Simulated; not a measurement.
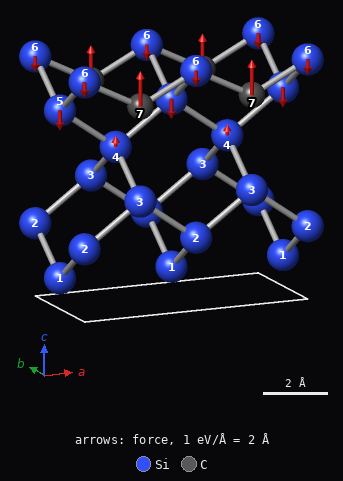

Starting geometry of a slab of composition Si₆C (cut from the Fd-3m phase) with the computed forces as red arrows. The picture is a ball-and-stick view of the 2 × 1 repeat of the cell, outlined in the plane, without the vacuum, seen slightly off an axis.

Case: C put at a bridge Si-Si site. The slab is the (1 0 0) face of Si with C on it. 3 atoms are held fixed.

All numbers below come from DFT PBEsol, scalar-relativistic, plane waves, PAW. Settings: plane-wave cutoff 420 eV; k-point mesh 8 × 8 × 1; occupations gaussian; smearing width 0.05 eV; collinear spin; dipole correction; atoms relaxed in a fixed cell; force threshold 0.03 eV/Å; at most 70 steps.

What follows when this structure is relaxed?

Answer. It isn't relaxed: the largest force vector, on C7, is 0.57 eV/Å. The final displacements follow the starting forces only in part (cosine between the two patterns 0.77). After 10 geometry steps the energy has fallen by 0.784 eV per cell of the calculation. The largest force component left free by the constraints goes from 0.57 to 0.0035 eV/Å. C7 moves most: 1.16 Å along the normal (+c). By element the largest moves are C 1.16 Å, Si 0.05 Å. The lattice vectors keep their values. Some distances before and after: Si4–C7 2.587 → 3.476 Å, Si6–C7 2.147 → 1.927 Å, Si5–Si6 2.337 → 2.372 Å, Si3–Si4 2.348 → 2.343 Å. Bond angles that change, for instance: C7–Si6–C7 126.9° → 171.1°, Si6–C7–Si6 126.9° → 171.1°, Si5–Si6–C7 75.2° → 92.6°. The program noted that the starting moments weren't kept. The run may lie on a higher electronic state than the lowest, so the end point isn't shown to be the ground-state structure.

Limits of the set-up: the periodic images lie only 3.8 Å apart, so the values are limited by the cell's size.

Run time: the PBEsol relaxation behind this (7 atoms in its input) needed 7.2 min of wall time on one thread of AMD EPYC 9R45 (Zen 5), with a peak memory of 0.79 GiB. The command was `dft run input.yaml --threads 1 --pin off --max-ram 2560MiB --backend cpu --events-out ev --progress --plain --runs-dir out`. The host was shared, and the program was a development build.
